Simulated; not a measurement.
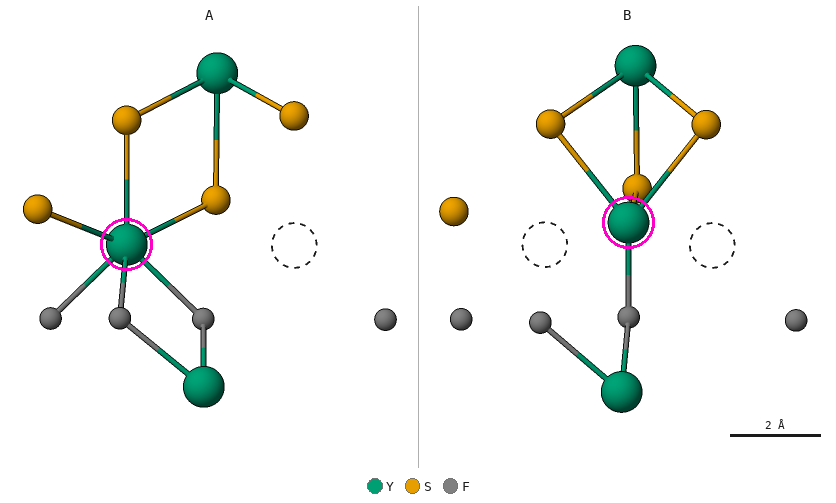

A vacancy jump of yttrium in YSF (P4/nmm phase), in a cell of charge −3 (on a uniform background) with 23 atoms, whose images lie 7.5 Å apart. One frame is the relaxed vacancy; in the other the neighbouring Y atom (ringed) was set half-way along its jump of 3.74 Å and all atoms were relaxed in the symmetry of that start. Dashed circles mark empty sites. The picture is a ball-and-stick view of the slice 3.8 Å thick through the jump, out to 4.3 Å from its middle, seen across the jump.

Theory: DFT PBEsol, scalar-relativistic, plane waves, PAW. Set-up: plane-wave cutoff 420 eV; k-point mesh 4 × 4 × 4; occupations gaussian; smearing width 0.05 eV; no spin polarisation; atoms relaxed in a fixed cell; force threshold 0.02 eV/Å.

**What does the half-way point cost?**

Frame B is the half-way start after relaxation. It lies 3.00 eV above the relaxed vacancy. The atom stays half-way, bowed 0.50 Å off the straight line. The symmetry of the start was kept and can hold it there, so for a path with one hump at the middle this is the barrier or an upper bound to it. There it has 1 F, 2 S as nearest neighbours, the closest at 2.11 Å. The gap on the mesh is 1.20 eV with the relaxed vacancy and 1.26 eV half-way.

Limits of the set-up: the periodic images lie only 7.5 Å apart, so the values are limited by the cell's size; the cell is charged, on a uniform background, and energies carry no finite-size correction.

Of two of the runs behind this (PBEsol relaxation; inputs of 23 atoms), the shorter needed 2.2 min of wall time and the longer 4.5 min, on 4 threads of Arm Neoverse V1. Launch command: `dft run input.yaml --threads 4 --pin off --max-ram 9216MiB --backend cpu --events-out ev --progress --plain --runs-dir out`. The hosts were shared with other jobs. The program was a development build.
